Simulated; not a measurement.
## Geometry relaxation of Ta8H (part 2 of 2)

Continued. System: Ta8H (slab, 9 atoms in the cell). Method: DFT PBE+D3(BJ), scalar-relativistic, plane waves, PAW, no spin polarisation; cutoff 420 eV, 6×6×1 k-mesh, Gaussian smearing of 0.1 eV. The structure derives from an entry of the Crystallography Open Database. The input holds or restrains some coordinates. It belongs to a series of runs on one base structure; here: H over the place (0/6, 1/6) of the surface cell, its height relaxed.

Geometry of the input (Å; fractional positions):
```
4.6456  0.0000  0.0000
-2.3228  4.0232  0.0000
0.0000  0.0000  25.6380
Ta 0.6667  0.3333  0.3315
Ta 0.3333  0.6667  0.3685
Ta 0.0000  0.0000  0.4055
Ta 0.6667  0.3333  0.4425
Ta 0.3333  0.6667  0.4763
Ta 0.0000  0.0000  0.5199
Ta 0.6667  0.3333  0.5523
Ta 0.3333  0.6667  0.5789
H  0.3333  0.8333  0.6515
```

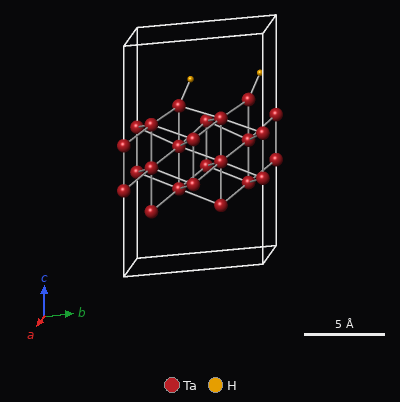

The geometry at step 2 of the log (ball-and-stick view of the 1 × 2 repeat of the cell, with the vacuum cut short, seen slightly off an axis).

```
WARN: The output density's exchange-correlation potential varies sharply where the density is thin. Do not read a vacuum level from v_tot or v_xc, or from such a field of the output density. On a cell that repeats whose density bears no net charge and no dipole along the vacuum's axis use v_es (v_loc + v_h of the components); under efield.dipole_correction with no amplitude use v_es + v_field, which holds any external_charges[].barrier, or the levels of the report's work_function block, which leave it out; under a non-zero efield.amplitude the vacuum is tilted and has no level; on a cell that repeats and bears such a dipole with no correction it is tilted too, and efield.dipole_correction with no amplitude gives each side of its ramp a level where efield: is served; in a cell that repeats whose density bears a net charge (total_charge, or a fill off its count) it is curved and has none; of a slab under crystal.periodic whose density bears no net charge use v_es, which has a level on each side, short of where the two are joined; of another it falls or rises all the way out and has none; of a slab beside external_charges read slab_vacuum_level instead, which it has where they leave it neutral. The grid or the basis barely resolves most such structure, and the values can differ between equally converged runs; as a rule a tighter scf.convergence.dr2_threshold does not remove it. Where the density itself ripples (under the LDA too) a higher basis.ecutwfc lessens it. The files hold the spikes' plane waves up to the density's cutoff. Files: v_tot_of_output_density and the like, and their columns of v_z.tsv (output.write_potential); v_xc_of_output_density and the like, and their columns of v_comp_z.tsv (output.write_potential_components). Measured: with its Gaussian average of σ = 0.25 Å subtracted twice, the exchange-correlation potential is over 0.1 eV at 25 of the grid points where the equally averaged density (valence and model cores) is under 1e-3 e/Å³, and 0.180 eV at the most among them, at an averaged density of 9.9e-4 e/Å³. The input density's (outcome.potential() and, of a run that writes arrays, v_tot and v_xc) is over 0.1 eV, so measured, at 28 points of its own thin density, 0.181 eV at the most. See output.write_potential in the manual, Limitations
SCF converged after 6 iterations
Free energy (F): -79470.503045 eV
Harris-Foulkes:  -79470.503045 eV  (|F-HF|=1.59e-8)
Internal energy: -79470.439486 eV  (E = F + TS)
E sigma→0 (E₀):  -79470.471265 eV
Entropy (-TS):   -0.063559 eV (-7.062 meV/atom)
Fermi energy:    2.599531 eV
Dipole field:    D = -0.083533 V/Å  (p = -0.221206 e·Å, saw-weighted, corrected)
Work function:   Φ+ = 5.5425 eV   Φ− = 3.4009 eV
Levels:          The Fermi level and band energies are counted from a zero that moves with the ramp; work functions are not
--- Per-component energies (eV) ---
  E_band       = -2508.599467
  E_kinetic    = 2933.672582
  E_local      = -117605.775867  (includes V_loc(G=0)·N_el)
  E_nonlocal   = 124.323575
  E_hartree    = 57292.003552
  E_xc         = -1749.471336
  E_vxc        = -1634.347025  (∫ρ·V_xc dr)
  E_paw        = -67173.499865  (= ΣΔE_a)
  E_vpaw       = -903.689731  (= ΣTr[D̂ρ^β])
  E_aug_tail   = 0.000053  (compensation charges beyond the density's cutoff)
  E_efield     = 0.009239  (sawtooth field / dipole correction)
  E_vefield    = -6.802573  (∫n·V_field dr)
  E_ewald      = 46711.892104
  E_disp       = -3.593523  (pairwise vdW)
  E_smearing   = -0.063559  (= −TS)
  E_closure    = -0.000000  (closes the sum)
  Σ components = -79470.503045   (vs F -79470.503045, Δ=0.00e0)
--- Forces (eV/Å), atoms counted from 1 ---
  atom   1  Ta     0.03964103    -0.07919109     1.91710265
  atom   2  Ta    -0.01994170     0.02360842    -0.20456768
  atom   3  Ta    -0.02463566     0.10292441    -1.19908388
  atom   4  Ta     0.02752125    -0.01322500    -0.62840240
  atom   5  Ta    -0.02119295     0.01044388    -0.33289259
  atom   6  Ta     0.06138975    -0.33688580    -0.31167116
  atom   7  Ta     0.18436780    -0.39289166     0.17853476
  atom   8  Ta    -0.34775667     0.58076389     0.57010252
  atom   9  H      0.10060879     0.10444134     0.01095304
  max |Σ_I F_I| component: 7.53e-5 eV/Å
--- Band table (eV; the first three rows and the last of 20) ---
  k-point 0: bands = ["-65.2476", "-64.7550", "-64.7133", "-64.6558", "-64.4450", "-64.4131", "-64.3458", "-64.2582", "-31.9472", "-31.7448", "-31.7416", "-31.6035", "-31.5228", "-31.5075", "-31.4555", "-31.4499", "-31.4141", "-31.4086", "-31.3931", "-31.2469", "-31.1310", "-31.1247", "-31.1144", "-31.0698", "-30.7973", "-30.7958", "-30.7040", "-30.6472", "-30.6444", "-30.5335", "-30.5078", "-30.5062", "-4.7951", "-3.1529", "-1.1013", "-0.9544", "-0.9420", "-0.0225", "0.2641", "0.3683", "0.8359", "0.9423", "1.0257", "1.0725", "1.2496", "1.3062", "1.3085", "1.6949", "1.7063", "2.0203", "2.0301", "2.4233", "2.4286", "2.6253", "2.9842", "2.9944", "3.2390", "4.0929", "4.9909", "5.0046", "5.0887", "5.4172", "5.8769"]
  k-point 1: bands = ["-65.2472", "-64.7528", "-64.7070", "-64.6574", "-64.4496", "-64.4145", "-64.3416", "-64.2639", "-31.9560", "-31.7663", "-31.7507", "-31.6484", "-31.6213", "-31.5580", "-31.4689", "-31.4570", "-31.4203", "-31.3171", "-31.2995", "-31.2156", "-31.1321", "-31.0901", "-31.0736", "-31.0095", "-30.8107", "-30.7869", "-30.7120", "-30.6743", "-30.6468", "-30.5689", "-30.5191", "-30.5055", "-4.4003", "-2.8624", "-1.0887", "-0.8081", "-0.7279", "-0.3672", "0.0775", "0.3723", "0.4271", "0.6297", "0.8989", "0.9699", "1.2142", "1.4034", "1.6491", "1.6753", "1.7372", "2.2442", "2.2737", "2.5365", "2.5964", "2.7867", "3.0307", "3.2360", "3.5059", "4.0650", "4.7224", "4.8879", "4.9758", "5.0836", "5.7393"]
  k-point 2: bands = ["-65.2463", "-64.7485", "-64.6924", "-64.6618", "-64.4597", "-64.4174", "-64.3304", "-64.2784", "-31.9763", "-31.8161", "-31.7554", "-31.7316", "-31.7022", "-31.5236", "-31.4953", "-31.4875", "-31.3744", "-31.3302", "-31.2178", "-31.1496", "-31.0770", "-31.0339", "-31.0142", "-30.9310", "-30.8408", "-30.8106", "-30.7644", "-30.7019", "-30.6525", "-30.6050", "-30.5081", "-30.5023", "-3.3321", "-2.1280", "-1.1483", "-1.0099", "-0.6262", "-0.4235", "-0.1166", "-0.0735", "0.4372", "0.7943", "0.8836", "0.9917", "1.1482", "1.4588", "1.5203", "1.6351", "1.6562", "2.1757", "2.3771", "2.5803", "2.7975", "2.9093", "3.1815", "3.4947", "3.5926", "4.0377", "4.3729", "4.4485", "4.7373", "5.0271", "5.1691"]
  k-point 19: bands = ["-65.2459", "-64.7464", "-64.6827", "-64.6659", "-64.4653", "-64.4189", "-64.3211", "-64.2893", "-31.9871", "-31.8412", "-31.7669", "-31.7539", "-31.6976", "-31.5287", "-31.4974", "-31.4509", "-31.3880", "-31.3308", "-31.1833", "-31.1380", "-31.1174", "-31.0506", "-30.9737", "-30.9159", "-30.8232", "-30.8051", "-30.7509", "-30.7392", "-30.6599", "-30.6057", "-30.5036", "-30.4891", "-2.0465", "-1.8424", "-1.5999", "-1.3792", "-0.9330", "-0.4787", "0.0463", "0.3439", "0.5485", "0.7067", "0.9923", "1.1608", "1.3178", "1.3608", "1.4790", "1.7006", "1.7066", "1.9224", "2.0690", "2.3055", "2.3216", "2.5550", "3.1114", "3.4050", "3.5977", "4.1001", "4.1874", "4.5959", "4.7151", "5.1769", "5.2988"]
--- Relaxed structure (3 steps of the walk, 3 accepted, 0 SCFs on fresh bases) ---
  F+E_penalty+E_count = -79470.50304465 eV   max|allowed force component| = 1.095e-2 eV/Å
  atoms:
    - { symbol: Ta, position: [0.6666666667, 0.3333333333, 0.33153941899999995] }
    - { symbol: Ta, position: [0.3333333333, 0.6666666667, 0.36852683149999993] }
    - { symbol: Ta, position: [0.0, 0.0, 0.40551424379999995] }
    - { symbol: Ta, position: [0.6666666667, 0.3333333333, 0.44250165619999987] }
    - { symbol: Ta, position: [0.3333333333, 0.6666666667, 0.4762660037999999] }
    - { symbol: Ta, position: [0.0, 0.0, 0.5198566659999999] }
    - { symbol: Ta, position: [0.6666666667, 0.3333333333, 0.5522688406999999] }
    - { symbol: Ta, position: [0.3333333333, 0.6666666667, 0.5789370639999999] }
    - { symbol: H, position: [0.33333333330000003, 0.8333333333, 0.6434772779682437] }
```

## Trajectory as extended XYZ (Å, eV, eV/Å), 3 frames, from step=1 to step=3
```
9
Lattice="4.6456 0.0000 0.0000 -2.3228 4.0232 0.0000 0.0000 0.0000 25.6380" Properties=species:S:1:pos:R:3:forces:R:3 step=1 energy=-79470.36470
Ta    2.3228    1.3411    8.5000    0.0336  -0.0686   1.9204
Ta    0.0000    2.6821    9.4483   -0.0186   0.0124  -0.2019
Ta    0.0000    0.0000   10.3966   -0.0284   0.1001  -1.1980
Ta    2.3228    1.3411   11.3448    0.0266  -0.0038  -0.6395
Ta    0.0000    2.6821   12.2105   -0.0110   0.0062  -0.2921
Ta    0.0000    0.0000   13.3281    0.0660  -0.2786  -0.3029
Ta    2.3228    1.3411   14.1591    0.1471  -0.3597   0.1681
Ta    0.0000    2.6821   14.8428   -0.5160   0.8669   1.7503
H    -0.3871    3.3527   16.7028    0.3006  -0.2750  -1.2047
9
Lattice="4.6456 0.0000 0.0000 -2.3228 4.0232 0.0000 0.0000 0.0000 25.6380" Properties=species:S:1:pos:R:3:forces:R:3 step=2 energy=-79470.50270
Ta    2.3228    1.3411    8.5000    0.0396  -0.0792   1.9173
Ta    0.0000    2.6821    9.4483   -0.0202   0.0237  -0.2041
Ta    0.0000    0.0000   10.3966   -0.0249   0.1029  -1.1986
Ta    2.3228    1.3411   11.3448    0.0279  -0.0133  -0.6297
Ta    0.0000    2.6821   12.2105   -0.0213   0.0112  -0.3311
Ta    0.0000    0.0000   13.3281    0.0618  -0.3336  -0.3103
Ta    2.3228    1.3411   14.1591    0.1834  -0.3934   0.1798
Ta    0.0000    2.6821   14.8428   -0.3641   0.6087   0.6546
H    -0.3871    3.3527   16.5078    0.1175   0.0735  -0.0762
9
Lattice="4.6456 0.0000 0.0000 -2.3228 4.0232 0.0000 0.0000 0.0000 25.6380" Properties=species:S:1:pos:R:3:forces:R:3 step=3 energy=-79470.50305
Ta    2.3228    1.3411    8.5000    0.0396  -0.0792   1.9171
Ta    0.0000    2.6821    9.4483   -0.0199   0.0236  -0.2046
Ta    0.0000    0.0000   10.3966   -0.0246   0.1029  -1.1991
Ta    2.3228    1.3411   11.3448    0.0275  -0.0132  -0.6284
Ta    0.0000    2.6821   12.2105   -0.0212   0.0104  -0.3329
Ta    0.0000    0.0000   13.3281    0.0614  -0.3369  -0.3117
Ta    2.3228    1.3411   14.1591    0.1844  -0.3929   0.1785
Ta    0.0000    2.6821   14.8428   -0.3478   0.5808   0.5701
H    -0.3871    3.3527   16.4975    0.1006   0.1044   0.0110
```

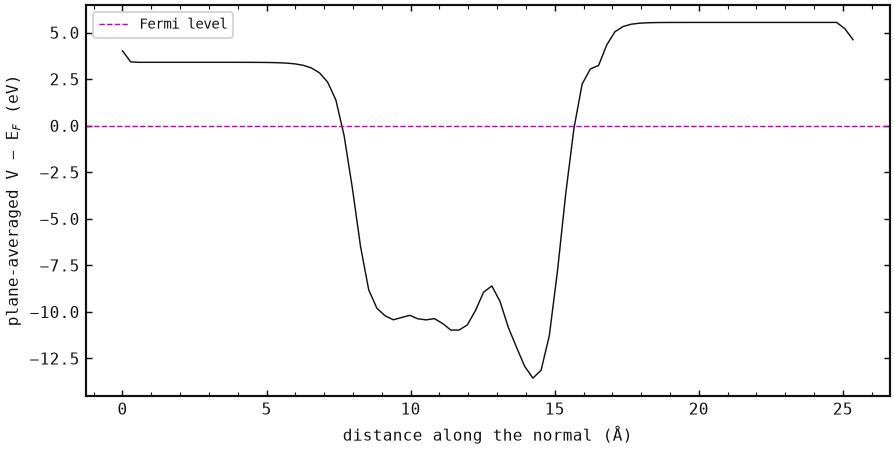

Plane average of the electrostatic potential energy of an electron across the cell, from the Fermi level. The vacuum level lies 5.54 eV above the Fermi level on the upper side and 3.40 eV on the lower.

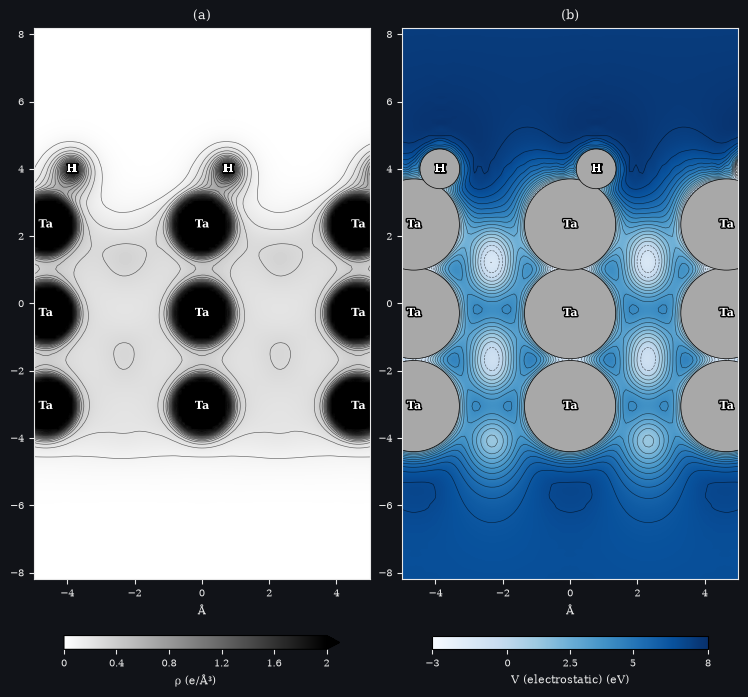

(a) valence charge density (pseudo); (b) electrostatic potential energy of an electron on the (100) plane of the calculation cell, a cut from vacuum to vacuum. Grey discs, where drawn, cover atomic cores. The section cuts through Ta and H sites. Ta–H (1.83 Å): ρ at the midpoint is about 1.1 e/Å³, with its minimum of 0.68 e/Å³ about 1.2 Å from Ta. Ta–Ta (2.63 Å): the density is about 0.42 e/Å³ at the midpoint. Ta–Ta (2.76 Å): ρ at the midpoint is about 0.38 e/Å³. The density dies away to nearly zero in the vacuum. In a PAW calculation such maps are meaningful between the atoms, not at the nuclei.

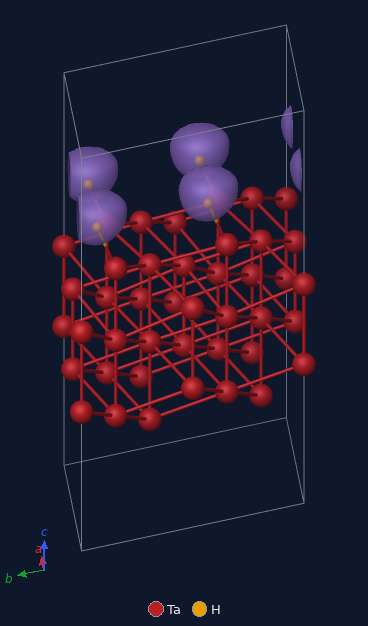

Isosurface of the electron localisation function at 0.9 (purple), seen at an oblique angle. Core shells and regions of very low density are left out. Sticks mark near contacts. Profiles from the grid: Ta–H (1.83 Å): the ELF climbs to about 1 towards the hydrogen, as it does in any bond to H. Ta–Ta (2.63 Å): the ELF is about 0.25 at the midpoint; no shared electron pair.

## Summary

```json
{"quantity": "outcome", "value": "converged under the restraints of the input"}
{"quantity": "electrons treated", "value": "105"}
{"quantity": "free energy", "value": "−79470.5030 eV"}
{"quantity": "work function, top face", "value": "5.54 eV"}
{"quantity": "work function, bottom face", "value": "3.40 eV"}
{"quantity": "Fermi energy", "value": "2.600 eV"}
{"quantity": "gap on the k-point mesh", "value": "none (metallic)"}
{"quantity": "final volume", "value": "479.18 Å³"}
{"quantity": "work function (upper face)", "value": "5.54 eV"}
{"quantity": "largest force (length of the vector) at the end, held atoms and coordinates included", "value": "1.919 eV/Å"}
{"quantity": "wall time", "value": "1.8 min (CPU time 3.6 min)"}
{"quantity": "peak memory", "value": "0.96 GiB"}
```

## Remarks

The program warns: the exchange-correlation potential is rough where the density is thin. Spin–orbit coupling is left out, which matters for Ta.

Hardware used: 2 threads of Intel Xeon Platinum 8259CL (Skylake/Cascade Lake). The host was shared with other jobs. The program was a development build.
